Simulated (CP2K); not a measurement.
## Energy of Sb along an even scaling of the cell

System: Sb (Pm-3m, 1 atom in the cell).
Method: Kohn-Sham DFT of a periodic cell, PBE, GTH-PBE with UZH-TZVP basis, no spin polarisation (CP2K 2026.2).

The 6 runs differ only in the geometry, by an even scaling of the cell at fixed fractional positions. The structure derives from an entry of the Crystallography Open Database.

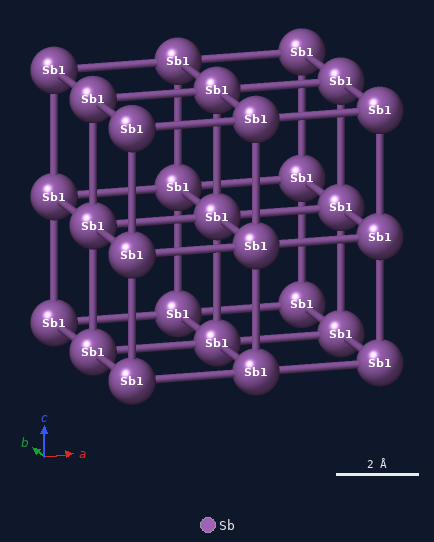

Figure 1. The structure of run 4 (ball-and-stick view of the cell of the calculation, repeated 2 × 2 × 2, seen slightly off an axis; atoms are numbered from 1 in the order of the input).

### Input of run 4
```
&GLOBAL
  PROJECT sb_eos
  RUN_TYPE ENERGY_FORCE
  PRINT_LEVEL LOW
&END GLOBAL
&FORCE_EVAL
  METHOD QS
  STRESS_TENSOR ANALYTICAL
  &DFT
    BASIS_SET_FILE_NAME BASIS_MOLOPT_UZH
    POTENTIAL_FILE_NAME POTENTIAL_UZH
    WFN_RESTART_FILE_NAME previous-RESTART.kp
    &MGRID
      CUTOFF 450
      REL_CUTOFF 60
      NGRIDS 4
    &END MGRID
    &QS
      METHOD GPW
      EPS_DEFAULT 1.0E-10
    &END QS
    &KPOINTS
      SCHEME MONKHORST-PACK 8 8 8
      GAMMA_CENTERED T
      SYMMETRY T
      SYMMETRY_BACKEND SPGLIB
    &END KPOINTS
    &SCF
      SCF_GUESS RESTART
      EPS_SCF 1.0E-6
      MAX_SCF 100
      ADDED_MOS 8
      CHOLESKY OFF
      EPS_EIGVAL 1.0E-7
      &DIAGONALIZATION ON
        ALGORITHM STANDARD
      &END DIAGONALIZATION
      &MIXING ON
        METHOD BROYDEN_MIXING
        ALPHA 0.4
        BETA 1.5
        NBUFFER 8
      &END MIXING
      &SMEAR ON
        METHOD FERMI_DIRAC
        ELECTRONIC_TEMPERATURE [K] 580.226
      &END SMEAR
    &END SCF
    &XC
      &XC_FUNCTIONAL PBE
      &END XC_FUNCTIONAL
    &END XC
    &PRINT
      &KPOINTS ON
      &END KPOINTS
      &MULLIKEN ON
        &EACH
          QS_SCF 0
          GEO_OPT 0
          CELL_OPT 0
          MD 0
        &END EACH
        ADD_LAST NUMERIC
      &END MULLIKEN
      &MO ON
        ENERGIES T
        OCCUPATION_NUMBERS T
        &EACH
          QS_SCF 0
          GEO_OPT 0
          CELL_OPT 0
          MD 0
        &END EACH
        ADD_LAST NUMERIC
      &END MO
    &END PRINT
  &END DFT
  &SUBSYS
    &CELL
      A 3.1809277622 0.0000000000 0.0000000000
      B 0.0000000000 3.1809277622 0.0000000000
      C 0.0000000000 0.0000000000 3.1809277622
      PERIODIC XYZ
    &END CELL
    &COORD
      SCALED
      Sb  0.0000000000 0.0000000000 0.0000000000
    &END COORD
    &KIND Sb
      BASIS_SET TZVP-MOLOPT-PBE-GTH-q5
      POTENTIAL GTH-PBE-q5
    &END KIND
    &PRINT
      &ATOMIC_COORDINATES ON
      &END ATOMIC_COORDINATES
      &CELL ON
      &END CELL
    &END PRINT
  &END SUBSYS
  &PRINT
    &FORCES ON
    &END FORCES
    &STRESS_TENSOR ON
    &END STRESS_TENSOR
  &END PRINT
&END FORCE_EVAL
```

Command:
```bash
OMP_NUM_THREADS=1 cp2k.psmp -i sb_eos.inp -o sb_eos.out
```

Lattice vectors (Å) and fractional positions of run 4:
```
   3.180928    0.000000    0.000000
   0.000000    3.180928    0.000000
   0.000000    0.000000    3.180928
Sb  0.000000  0.000000  0.000000
```

Run 5 differs from it as follows:
```diff
-      A 3.1809277622 0.0000000000 0.0000000000
-      B 0.0000000000 3.1809277622 0.0000000000
-      C 0.0000000000 0.0000000000 3.1809277622
+      A 3.2015837161 0.0000000000 0.0000000000
+      B 0.0000000000 3.2015837161 0.0000000000
+      C 0.0000000000 0.0000000000 3.2015837161
```

### Results, with one run withheld

| run | volume per atom (Å³) | free energy per atom, from the lowest run given (meV) | pressure (GPa) |
| --- | --- | --- | --- |
| 1 | 29.661 | 5.68 | 2.01 |
| 2 | 30.292 | 0.41 | 0.70 |
| 3 | 30.923 | 0.00 | −0.47 |
| 4 | 32.186 | 11.70 | −2.43 |
| 5 | 32.817 | ? | ? |
| 6 | 33.448 | 37.13 | −3.97 |

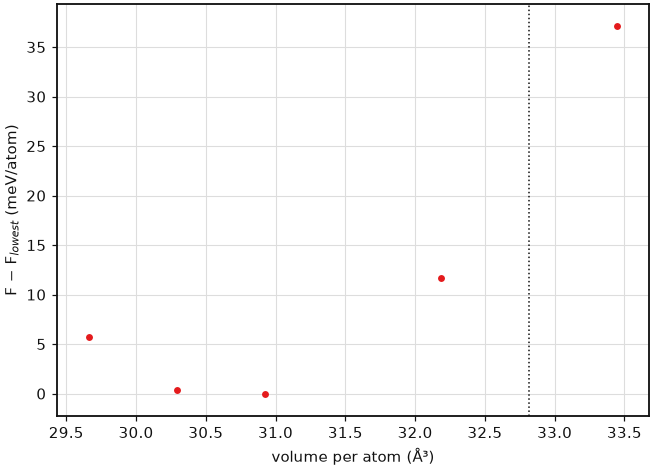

Figure 2. Free energy per atom of the runs given; the dotted line marks run 5.

Fit the runs given and predict run 5.

A cubic polynomial in V^(−2/3) (the Birch–Murnaghan form), fitted to the 5 runs given, misses them by under 0.01 meV per atom. With x = V^(−2/3) − 0.10079 Å⁻², it reads F = 1.5338 − 2965.2 x + 1.141e+06 x² + 3.9349e+06 x³ (meV per atom). At run 5 it gives 22.89 meV per atom, and the run itself gives 22.90. The slope of the fit gives a pressure −dF/dV of −3.24 GPa there, and the run prints −3.24 GPa. The fit has its minimum at 30.661 Å³ per atom, where V d²F/dV² gives 56 GPa: the bulk modulus at this level, since symmetry fixes the shape and the positions.

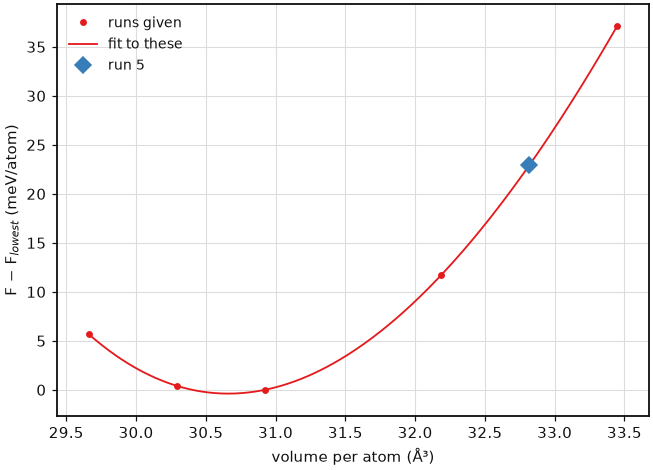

Figure 3. The fit and the withheld run.

### Some lines of the output (run 5)
```
[...]
 CELL| Volume [angstrom^3]:                                            32.816676
 CELL_REF| Volume [angstrom^3]:                                        32.816676
                        Smear method:                                FERMI_DIRAC
  Step     Update method      Time    Convergence         Total energy    Change
  Fermi energy:                                                 0.15603408658189
  Total energy:                                                -5.52805377875014
  Total energy (extrapolated to T->0):                         -5.52791846362955
 MO| E(Fermi):            0.156034 a.u.          4.245903 eV
 MO| Band gap:            0.229270 a.u.          6.238749 eV
 MO| Band gap:            0.279579 a.u.          7.607736 eV
 MO| Band gap:            0.232189 a.u.          6.318184 eV
 MO| Band gap:            0.237169 a.u.          6.453704 eV
```

Run times: 6 timed runs behind this (PBE single point) took 3.9 to 4.6 s of wall time each (median 4.2 s), on one thread of Intel Xeon 6975P-C (Granite Rapids). The hosts were shared, so the times are rough.
